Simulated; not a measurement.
**TlInTe₂: band-structure calculation**

System: TlInTe₂ (I4/mcm, 8 atoms in the cell).
Method: DFT PBEsol, scalar-relativistic, plane waves, PAW, no spin polarisation.

The structure derives from an entry of the Crystallography Open Database. Figures and captions count atoms from 1; the log counts them from 0 in places.

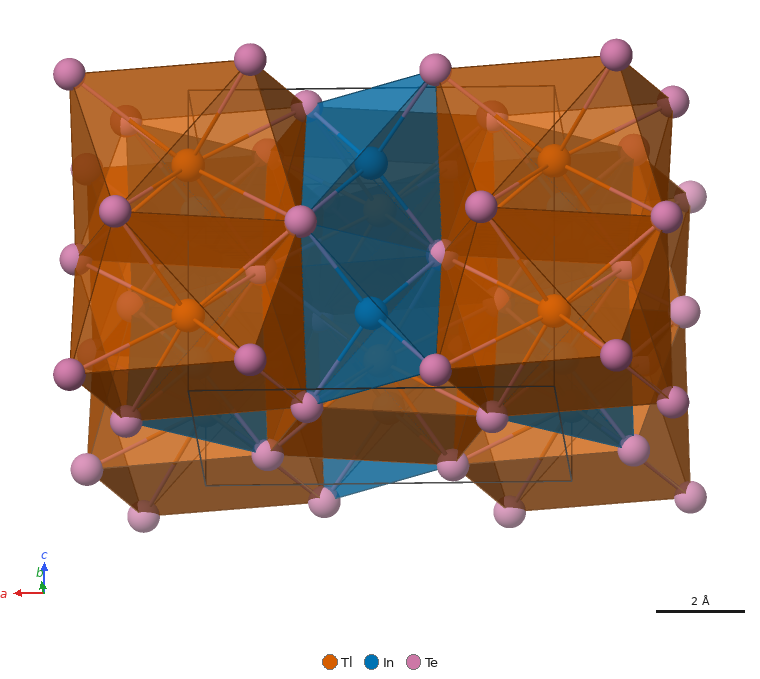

Figure 1. The structure as given in the input (polyhedral view of the cell 2 times as large as that of the calculation, set on its symmetry axes, seen at an oblique angle; polyhedra are completed across the faces of the cell). An atom can appear more than once, as a periodic image.

**Results in brief**

```csv
quantity,value
outcome,converged
space group (tolerance 0.01 Å),I4/mcm (140)
electrons treated,116
free energy,−61250.8356 eV
Fermi energy,8.821 eV
gap on the k-point mesh,0.16 eV
gap on the band path,0.16 eV
pressure,0.00 GPa
largest force (length of the vector),0.001 eV/Å
hardware,"2 threads of Arm Neoverse V2, 24 GiB of memory available, shared host"
wall time,2.7 min (CPU time 5.4 min)
peak memory,1.9 GiB
```

Spin–orbit coupling is left out, which matters for Tl.

**Input**
```yaml
crystal:
  lattice:
    - [-4.2029268499, 4.2029268499, 3.5651142357]
    - [4.2029268499, -4.2029268499, 3.5651142357]
    - [4.2029268499, 4.2029268499, -3.5651142357]
  atoms:
    - { symbol: Tl, position: [0.25, 0.25, 0.0] }
    - { symbol: Tl, position: [0.75, 0.75, 0.0] }
    - { symbol: In, position: [0.75, 0.25, 0.5] }
    - { symbol: In, position: [0.25, 0.75, 0.5] }
    - { symbol: Te, position: [0.6845562513, 0.1845562513, 0.8691125026] }
    - { symbol: Te, position: [0.1845562513, 0.3154437487, 0.5] }
    - { symbol: Te, position: [0.3154437487, 0.8154437487, 0.1308874974] }
    - { symbol: Te, position: [0.8154437487, 0.6845562513, 0.5] }
basis:
  ecutwfc: 420
kpoints:
  mp_grid: { grid: [8, 8, 8] }
  band_path:
    path:
      - [[0.0, 0.0, 0.0], [0.0, 0.0, 0.5], [-0.5, 0.5, 0.5], [0.0, 0.0, 0.0], [0.42988015, 0.42988015, -0.42988015]]
      - [[-0.42988015, 0.57011985, 0.42988015], [-0.5, 0.5, 0.5]]
      - [[0.0, 0.0, 0.5], [0.25, 0.25, 0.25], [0.0, 0.5, 0.0], [0.0, 0.0, 0.0]]
    npoints: 14
hamiltonian:
  xc: pbesol
scf:
  occupations: { method: gaussian, width: 0.02 }
  n_extra_bands: 20
output:
  forces: true
  stress: true
  eigenvalues: true
  populations: true
  dos: { projected: true, de: 0.02, nscf_kmesh: { grid: [12, 12, 12] } }
  bader: true
  write_density: true
  write_potential: true
  elf: true
  volumetric_format: npy
```

Launch command:
```bash
dft run input.yaml --threads 2 --pin off --max-ram 5120MiB --backend cpu --events-out ev --progress --plain --runs-dir out
```

**What the program printed**
```
scf.n_extra_bands = 20 over 58 filled bands (N_el = 116.0): the run solves 78 bands
Engine: dft, aarch64-unknown-linux-gnu
Pseudopotentials: kind: paw
Pseudopotential: Tl, paw, valence charge 13, recommended cutoff 420 eV (normal), Tl.paw
Pseudopotential: In, paw, valence charge 13, recommended cutoff 420 eV (normal), In.paw
Pseudopotential: Te, paw, valence charge 16, recommended cutoff 420 eV (normal), Te.paw
Functional definition: PBEsol
  exchange = pbesol_x
  correlation = pbesol_c
Crystal: 8 atoms, lattice volume = 251.905 Å³
Basis set: ecut = 420 eV, 4923 PW (Γ), exchange–correlation on 96×96×96 points (8 copies of the dense FFT grid, shifted against one another)
Bands: 78, of which v1, the nominal top of the filled ones, is band 58 counted from 1 (57 counted from 0)
Symmetry: 16 space group operations
Space group: I4/mcm (ITA 140), of the structure as read, at distance tolerance 6.3e-5 Å
k-points: 59 of 512
Non-local potential: Tl, projectors of the file, l = 0: 2, l = 1: 2, l = 2: 2, l = 3: 1
Non-local potential: In, projectors of the file, l = 0: 2, l = 1: 2, l = 2: 2, l = 3: 2
Non-local potential: Te, projectors of the file, l = 0: 2, l = 1: 2, l = 2: 2, l = 3: 2
PAW form: soft (Blöchl's): semilocal exchange-correlation on the pseudo side does not see the compensation charge
PAW frozen core: Tl, regenerated for the run's functional, and the local potential with it (the file was generated under x = pbe(κ = 0.804, μ = 0.2195149727645171), c = pbe(β = 0.06672455060314922))
PAW frozen core: In, regenerated for the run's functional, and the local potential with it (the file was generated under x = pbe(κ = 0.804, μ = 0.2195149727645171), c = pbe(β = 0.06672455060314922))
PAW frozen core: Te, regenerated for the run's functional, and the local potential with it (the file was generated under x = pbe(κ = 0.804, μ = 0.2195149727645171), c = pbe(β = 0.06672455060314922))
PAW one-centre angular grid: Tl, 590 points (default); XC on 64 Gauss nodes
PAW one-centre angular grid: In, 590 points (default); XC on 64 Gauss nodes
PAW one-centre angular grid: Te, 590 points (default); XC on 64 Gauss nodes
Initial density: superposition of atomic densities (neutral atoms: chi_scale 0, normalization atom), corrected by the library's trained network
Initial wavefunctions: pseudopotential atomic-orbital guess
Functional: x = pbesol(κ = 0.804, μ = 0.12345679012345678), c = pbesol(β = 0.046)
SCF iter   1: F=—  HF=-61250.848699 eV  |F-HF|=—  |Δ(HF+E_count)|=         —  Δρ=2.55e-3  dr2=1.77e-2  ethr=1.77e-3  ⟨swp⟩=6.4  Hψ=19297  notcnv=0  defer=394
preconditioner: auto → Resta (q_TF=auto, 2.398 Å⁻¹)  ε∞=3.2  [insulator: Δε(μ)=0.146 eV  Ē_g=13.791 eV  σ=0.020 eV  W_gap=1.00  n_scr=62 (ndim 8)  ℏωp=20.4 eV  f_vac=0.000  D(μ)=0.00/eV (n_scr^D=0)  ε∞_Penn≈3.2]
SCF iter   2: F=—  HF=-61250.836348 eV  |F-HF|=—  |Δ(HF+E_count)|=   1.24e-2  Δρ=1.32e-3  dr2=4.07e-3  ethr=1.53e-5  ⟨swp⟩=2.1  Hψ=7955  notcnv=0  defer=787
SCF iter   3: F=—  HF=-61250.835765 eV  |F-HF|=—  |Δ(HF+E_count)|=   5.83e-4  Δρ=4.00e-4  dr2=2.62e-4  ethr=3.51e-6  ⟨swp⟩=2.4  Hψ=7546  notcnv=0  defer=787
SCF iter   4: F=—  HF=-61250.835666 eV  |F-HF|=—  |Δ(HF+E_count)|=   9.96e-5  Δρ=1.36e-4  dr2=4.22e-5  ethr=2.26e-7  ⟨swp⟩=3.0  Hψ=8964  notcnv=0  defer=787
SCF iter   5: F=—  HF=-61250.835608 eV  |F-HF|=—  |Δ(HF+E_count)|=   5.82e-5  Δρ=3.46e-5  dr2=3.41e-6  ethr=3.64e-8  ⟨swp⟩=3.0  Hψ=7236  notcnv=0  defer=787
SCF iter   6: F=—  HF=-61250.835608 eV  |F-HF|=—  |Δ(HF+E_count)|=   1.08e-7  Δρ=8.15e-6  dr2=1.58e-7  ethr=2.94e-9  ⟨swp⟩=2.0  Hψ=6056  notcnv=0  defer=787
SCF iter   7: F=-61250.835608 eV  HF=-61250.835608 eV  |F-HF|=6.26e-10  |Δ(HF+E_count)|=   1.71e-8  Δρ=1.91e-6  dr2=9.11e-9  ethr=8.62e-11  ⟨swp⟩=18.0  Hψ=37707  notcnv=0
SCF 1 converged in 7 iterations: F = -61250.835608 eV  dr2 = 9.11e-9
  greatest PAW one-centre occupation: 0.998 electrons in one spin orbital (limit 2), on the Te atom at site 7 (counted from 0), in its partial waves of l = 2
NSCF: frozen V_eff on 115 k-points
NSCF: frozen V_eff on 163 k-points
SCF converged after 7 iterations
Free energy (F): -61250.835608 eV
Harris-Foulkes:  -61250.835608 eV  (|F-HF|=6.26e-10)
Internal energy: -61250.835608 eV  (E = F + TS)
E sigma→0 (E₀):  -61250.835608 eV
Fermi energy:    8.821203 eV
--- Per-component energies (eV) ---
  E_band       = -1135.737359
  E_kinetic    = 1874.404004
  E_local      = -9338.546529  (includes V_loc(G=0)·N_el)
  E_nonlocal   = 145.847608
  E_hartree    = 4877.470431
  E_xc         = -1378.822488
  E_vxc        = -901.459150  (∫ρ·V_xc dr)
  E_paw        = -46540.009838  (= ΣΔE_a)
  E_vpaw       = -2670.922458  (= ΣTr[D̂ρ^β])
  E_aug_tail   = -0.000651  (compensation charges beyond the density's cutoff)
  E_ewald      = -10893.225740
  E_core_change = 2.047596  (= ΣΔE_core)
  E_smearing   = -0.000000  (= −TS)
  E_closure    = 0.000000  (closes the sum)
  Σ components = -61250.835608   (vs F -61250.835608, Δ=0.00e0)
--- Forces (eV/Å), atoms counted from 1 ---
  atom   1  Tl     0.00000000     0.00000000     0.00000000
  atom   2  Tl     0.00000000     0.00000000     0.00000000
  atom   3  In    -0.00000000     0.00000000     0.00000000
  atom   4  In    -0.00000000     0.00000000     0.00000000
  atom   5  Te     0.00104110     0.00104110     0.00000000
  atom   6  Te    -0.00104110     0.00104110     0.00000000
  atom   7  Te    -0.00104110    -0.00104110     0.00000000
  atom   8  Te     0.00104110    -0.00104110     0.00000000
  max |Σ_I F_I| component: 6.07e-18 eV/Å
--- Stress (GPa, compression-positive) ---
       -0.005830       0.000000      -0.000000
        0.000000      -0.005830      -0.000000
        0.000000      -0.000000       0.010428
  P = ⅓ Tr σ = -0.0004 GPa (-0.004 kbar)
--- Band table (eV; the first three rows and the last of 59) ---
  k-point 0: bands = ["-27.8006", "-27.8006", "-27.7996", "-27.7988", "-27.7942", "-27.7935", "-27.7918", "-27.7918", "-27.7188", "-27.7181", "-27.7174", "-27.7174", "-27.7001", "-27.6996", "-27.6996", "-27.6987", "-27.6849", "-27.6846", "-27.6832", "-27.6832", "-6.1308", "-6.1308", "-6.0719", "-6.0483", "-5.9694", "-5.9568", "-5.9568", "-5.9297", "-5.9175", "-5.8551", "-3.3511", "-2.5544", "-2.5184", "-2.5184", "-2.5147", "-2.2851", "-2.2681", "-2.2678", "-2.2153", "-2.2153", "-2.1329", "-1.6719", "-1.4205", "-1.4205", "2.5203", "3.5068", "4.0707", "4.4375", "4.4944", "4.7956", "4.7956", "4.9812", "4.9812", "5.5401", "7.3738", "7.3738", "7.9598", "7.9828", "10.2760", "11.1379", "11.8766", "12.2018", "12.2018", "13.0764", "13.0764", "13.5804", "13.5804", "13.5998", "13.9996", "13.9996", "14.3448", "14.8978", "15.1212", "15.4481", "15.7771", "15.9844", "16.9347", "16.9347"]
  k-point 1: bands = ["-27.8006", "-27.8006", "-27.7995", "-27.7988", "-27.7941", "-27.7935", "-27.7918", "-27.7918", "-27.7188", "-27.7182", "-27.7174", "-27.7174", "-27.7000", "-27.6996", "-27.6996", "-27.6987", "-27.6849", "-27.6846", "-27.6833", "-27.6832", "-6.1308", "-6.1301", "-6.0719", "-6.0470", "-5.9698", "-5.9569", "-5.9568", "-5.9298", "-5.9175", "-5.8552", "-3.3074", "-2.5556", "-2.5189", "-2.5143", "-2.5042", "-2.2885", "-2.2691", "-2.2674", "-2.2156", "-2.2152", "-2.1338", "-1.7024", "-1.4712", "-1.4393", "2.4638", "3.3811", "3.8826", "4.2884", "4.5086", "4.9595", "5.0363", "5.0815", "5.2913", "5.7087", "7.1269", "7.5715", "7.9571", "8.0637", "10.0920", "10.9285", "11.5963", "12.1629", "12.3741", "12.6062", "13.0450", "13.2288", "13.4069", "13.4779", "13.9813", "14.2331", "14.5206", "14.9077", "14.9993", "15.5577", "15.6856", "16.1508", "16.7495", "17.1647"]
  k-point 2: bands = ["-27.8007", "-27.8006", "-27.7994", "-27.7988", "-27.7940", "-27.7935", "-27.7920", "-27.7918", "-27.7187", "-27.7182", "-27.7174", "-27.7173", "-27.6999", "-27.6996", "-27.6996", "-27.6989", "-27.6848", "-27.6846", "-27.6833", "-27.6832", "-6.1309", "-6.1284", "-6.0719", "-6.0440", "-5.9708", "-5.9571", "-5.9568", "-5.9299", "-5.9172", "-5.8554", "-3.1840", "-2.5597", "-2.5244", "-2.5134", "-2.4663", "-2.2989", "-2.2721", "-2.2659", "-2.2166", "-2.2152", "-2.1357", "-1.8039", "-1.5794", "-1.4864", "2.3954", "3.1658", "3.6238", "3.8679", "4.7295", "4.9933", "5.5877", "5.6051", "6.0092", "6.0282", "6.7659", "7.8345", "7.8417", "8.0918", "9.9260", "10.4310", "10.9998", "11.6613", "12.0277", "12.3477", "12.7843", "12.8151", "13.3847", "13.4339", "13.9837", "14.1154", "14.7125", "14.8043", "14.8618", "15.7483", "15.9688", "16.7402", "16.9314", "17.3759"]
  k-point 58: bands = ["-27.8009", "-27.8006", "-27.7990", "-27.7990", "-27.7933", "-27.7933", "-27.7925", "-27.7921", "-27.7184", "-27.7184", "-27.7174", "-27.7173", "-27.7001", "-27.6995", "-27.6995", "-27.6989", "-27.6845", "-27.6845", "-27.6835", "-27.6835", "-6.1258", "-6.1258", "-6.0720", "-6.0308", "-5.9750", "-5.9575", "-5.9575", "-5.9317", "-5.9170", "-5.8568", "-2.6072", "-2.5151", "-2.4235", "-2.4235", "-2.2990", "-2.2830", "-2.2593", "-2.2177", "-2.2177", "-2.1882", "-2.1882", "-2.1453", "-2.0353", "-2.0341", "1.6619", "2.1692", "2.9589", "4.9352", "5.9022", "6.2898", "6.4132", "6.4132", "6.8643", "6.8643", "7.3800", "7.3800", "8.0295", "8.7413", "9.1851", "9.9232", "10.9606", "10.9606", "11.0298", "11.0298", "11.3316", "11.3525", "12.1222", "12.1222", "13.0144", "13.5830", "13.5830", "14.4847", "14.7776", "14.8947", "15.3543", "15.6167", "15.6167", "17.4988"]
--- Löwdin populations: 8 sites ---
  site symbol       q [e]
     0     Tl     13.0527
     1     Tl     13.0527
     2     In     12.9065
     3     In     12.9065
     4     Te     15.9674
     5     Te     15.9674
     6     Te     15.9674
     7     Te     15.9674
  spilling = 0.001828 (of n_electrons = 116.000000)
--- Bader charges: 8 sites ---
  site symbol  charge [e]  shift [e]
     0     Tl      0.4094     0.0000
     1     Tl      0.4094     0.0000
     2     In      0.6841     0.0006
     3     In      0.6841     0.0006
     4     Te     -0.5468     0.0003
     5     Te     -0.5467     0.0003
     6     Te     -0.5468     0.0003
     7     Te     -0.5468     0.0003
  estimated error of the sums over rays = 4.5e-4 e
```

**File bader_charges.tsv**
```
# site	symbol	x_ang	y_ang	z_ang	partial_charge_e	electrons	volume_ang3	relative_density_drop	shared_charge_e	partial_wave_shift_e
# quadrature_error_electrons = 4.5e-4
0	Tl	0.0000	0.0000	1.7826	0.40940	80.59060	28.83	-	0.40940	0.00000
1	Tl	0.0000	0.0000	5.3477	0.40942	80.59058	28.83	-	0.40942	0.00000
2	In	0.0000	4.2029	1.7826	0.68407	48.31593	22.44	-	0.68407	0.00062
3	In	4.2029	0.0000	1.7826	0.68407	48.31593	22.44	-	0.68407	0.00062
4	Te	1.5514	5.7543	0.0000	-0.54676	52.54676	37.34	-	-0.54676	0.00031
5	Te	2.6516	1.5514	0.0000	-0.54675	52.54675	37.34	-	-0.54675	0.00031
6	Te	2.6516	-1.5514	3.5651	-0.54675	52.54675	37.34	-	-0.54675	0.00031
7	Te	1.5514	2.6516	3.5651	-0.54675	52.54675	37.34	-	-0.54675	0.00031
```

**File populations.tsv**
```
# site	symbol	l	j	q
# orbitals = lowdin
# n_electrons = 116.000000
# spilling = 0.001828
0	Tl	0_6S	-	1.874902
0	Tl	1_6P	-	1.187630
0	Tl	2_5D	-	9.990188
1	Tl	0_6S	-	1.874902
1	Tl	1_6P	-	1.187630
1	Tl	2_5D	-	9.990188
2	In	0_5S	-	1.173451
2	In	1_5P	-	1.742261
2	In	2_4D	-	9.990752
3	In	0_5S	-	1.173451
3	In	1_5P	-	1.742261
3	In	2_4D	-	9.990752
4	Te	0_5S	-	1.744757
4	Te	1_5P	-	4.225026
4	Te	2_4D	-	9.997612
5	Te	0_5S	-	1.744757
5	Te	1_5P	-	4.225026
5	Te	2_4D	-	9.997612
6	Te	0_5S	-	1.744757
6	Te	1_5P	-	4.225026
6	Te	2_4D	-	9.997612
7	Te	0_5S	-	1.744757
7	Te	1_5P	-	4.225026
7	Te	2_4D	-	9.997612
```

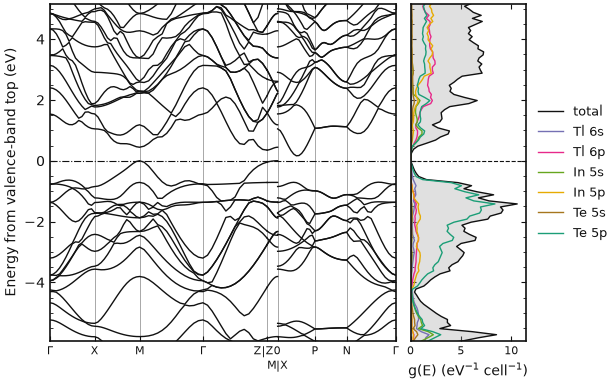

Figure 2. Band structure along Γ–X–M–Γ–Z|Z0–M|X–P–N–Γ and density of states (projected on Löwdin-orthogonalised atomic shells), with energies from the valence-band top. There is a gap of 0.16 eV on this path, indirect, from M to between X and P.

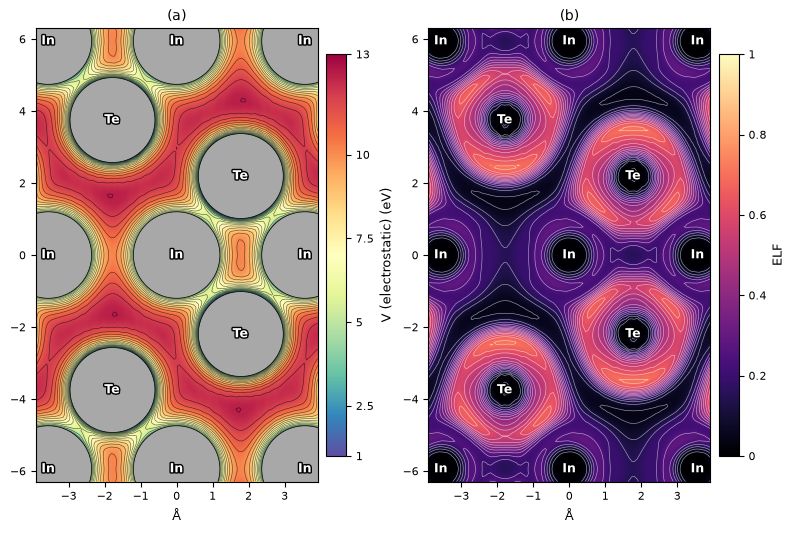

Figure 3. (a) electrostatic potential (local pseudopotential plus Hartree) felt by an electron; (b) electron localisation function on the (110) plane of the conventional cell. Grey discs, where drawn, cover atomic cores. The section cuts through In and Te sites. In–Te (2.83 Å): the ELF is about 0.60 at the midpoint. Outside the cores the potential energy rises away from the atoms and is highest about 2.1 Å from the nearest atoms; outside the discs it spans about 11 eV, and its zero is arbitrary. The plotted fields are those of the smooth pseudo-waves, so they aren't physical inside the PAW spheres.

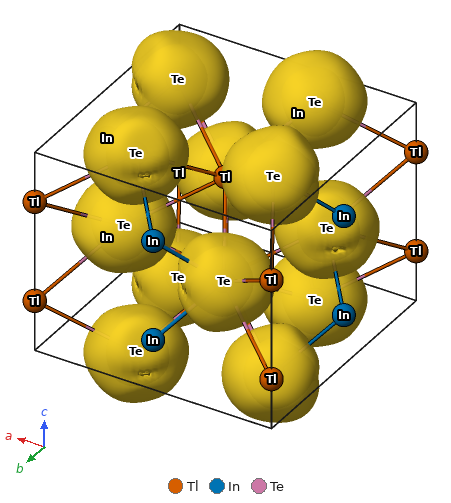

Figure 4. Isosurface of the ELF at 0.55 (yellow), seen at an oblique angle. Core shells and regions of very low density are left out. Sticks mark near contacts. The outline is the cell set on symmetry axes. Values along some short contacts: In–Te (2.83 Å): the ELF is about 0.60 at the midpoint. Tl–Te (3.55 Å): the ELF peaks at about 0.70 in the valence shell of Te, 1.3 Å from its nucleus, and drops to about 0.15 between the two atoms.

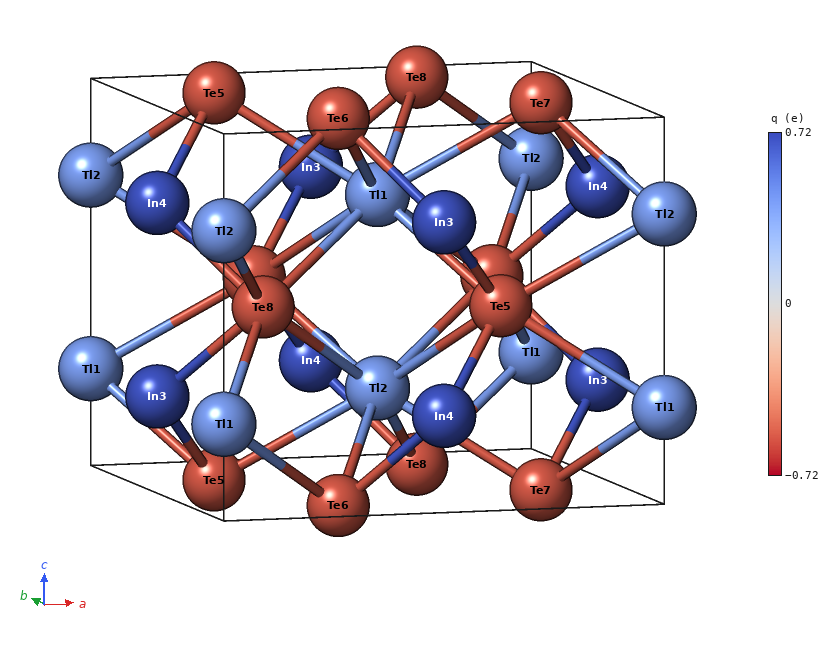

Figure 5. Bader charges, as the colour of each atom (ball-and-stick view of the cell 2 times as large as that of the calculation, set on its symmetry axes, seen slightly off an axis; atoms are numbered from 1 in the order of the input). By element: Tl +0.41, In +0.68 and Te −0.55 e.
